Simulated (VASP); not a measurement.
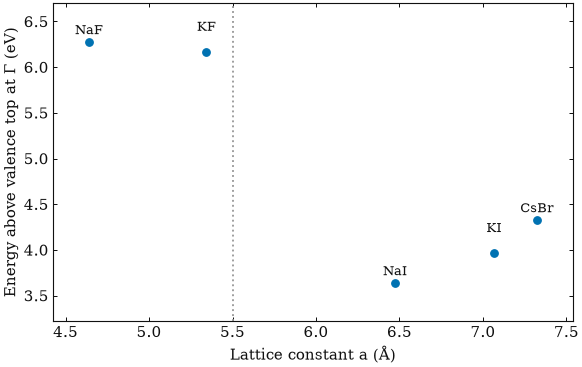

Lowest conduction level at Γ, counted from the valence-band top at Γ, for six rocksalt crystals against the lattice constant, each in its database cell. All by VASP with PBE, without spin-orbit coupling, no moments; potentials: VASP PAW PBE potentials, release 64 (Na_pv, F) (NaF); VASP PAW PBE potentials, release 64 (K_sv, F) (KF); VASP PAW PBE potentials, release 64 (Br, Li_sv) (LiBr); VASP PAW PBE potentials, release 64 (I, Na_pv) (NaI); VASP PAW PBE potentials, release 64 (I, K_sv) (KI); VASP PAW PBE potentials, release 64 (Cs_sv, Br) (CsBr).

| compound | a (Å) | k mesh | Γ (eV) |
| --- | --- | --- | --- |
| NaF | 4.640 | 10×10×10 | 6.28 |
| KF | 5.344 | 10×10×10 | 6.17 |
| NaI | 6.473 | 7×7×7 | 3.64 |
| KI | 7.066 | 10×10×10 | 3.96 |
| CsBr | 7.322 | 6×6×6 | 4.33 |

Question: LiBr (a = 5.501 Å, dotted line) is left out. Estimate its value at Γ.

Answer: A straight line through the other values at Γ gives 5.52 eV. The run gives 4.95 eV at Γ, so the line misses by 0.57 eV: a straight line in the lattice constant doesn't capture this level.

Question: Does the value at Γ follow the lattice constant?

Answer: Loosely: it tends to fall by about 0.9 eV per Å (correlation −0.85). More than one element changes from compound to compound, so size isn't the only cause. The lowest value is 3.64 eV (NaI) and the highest 6.28 eV (NaF).

LDA, GGA and most meta-GGA functionals understate gaps. Spin-orbit coupling is left out, which matters for Cs, I and Br. The usual form of CsBr is CsCl-type. The cells aren't all at rest for this functional, so they lie at different pressures.

Wall-clock times with 2 atoms in the input: PBE single point (5 runs), 7.5 s to 3.3 min each; PBE band structure, 77 s. They ran on one MPI rank of various Intel Xeon processors. Launch command: `mpirun -np 1 vasp_std > vasp.out`. This isn't a like-for-like benchmark. The hosts were shared, so the times are rough.
